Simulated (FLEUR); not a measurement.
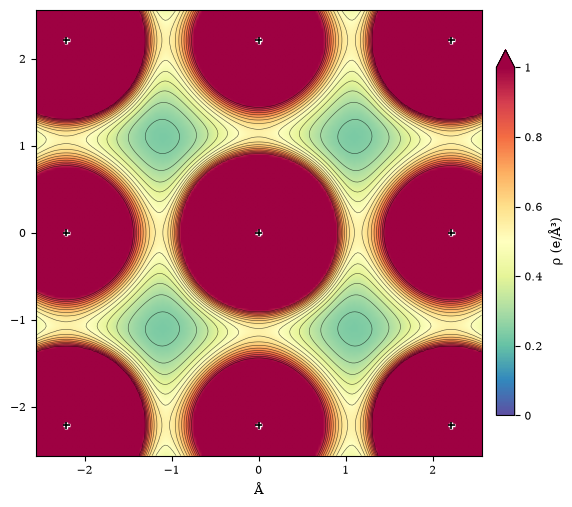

The total electron density on a plane through atoms (crosses mark nuclei in the plane).

The calculation used Kohn-Sham DFT of a periodic cell, PBEsol, all-electron (FLEUR).

Candidates:
A. Ni, a = 4.20 Å, b = 2.46 Å, c = 2.49 Å, α = 90.36°, β = 125.61°, γ = 89.96°. Space group P-1; a structure from a database of computed crystals, not necessarily the ambient phase; changed on purpose from its base cell (cell strained at random at fixed volume); spin-polarised.
B. TaN, a = 4.42 Å, b = 4.42 Å, c = 4.42 Å, α = 90.00°, β = 90.00°, γ = 90.00°. Space group Fm-3m; a cell that goes back to a database of computed crystals (as listed there, or changed since), not necessarily the ambient phase.
C. Ge, a = 5.66 Å, b = 5.66 Å, c = 5.66 Å, α = 90.00°, β = 90.00°, γ = 90.00°. Space group Fd-3m.

Question: Which candidate gave the map?

Answer: Candidate B: TaN on the (010) plane of the conventional cell, which holds Ta and N. Ta–N (2.21 Å): ρ at the midpoint is about 0.55 e/Å³. Ta–Ta (3.13 Å): the density is about 0.23 e/Å³ at the midpoint.

Run times: 3 timed runs behind this (PBEsol single point) needed 57 s to 26 min of wall time each, on one thread of various AMD EPYC, Arm Neoverse and Intel Xeon processors. Launch command: `inpgen -f crystal.txt -profile fastHighL; fleur_MPI`. The hosts were shared, so the times are rough.
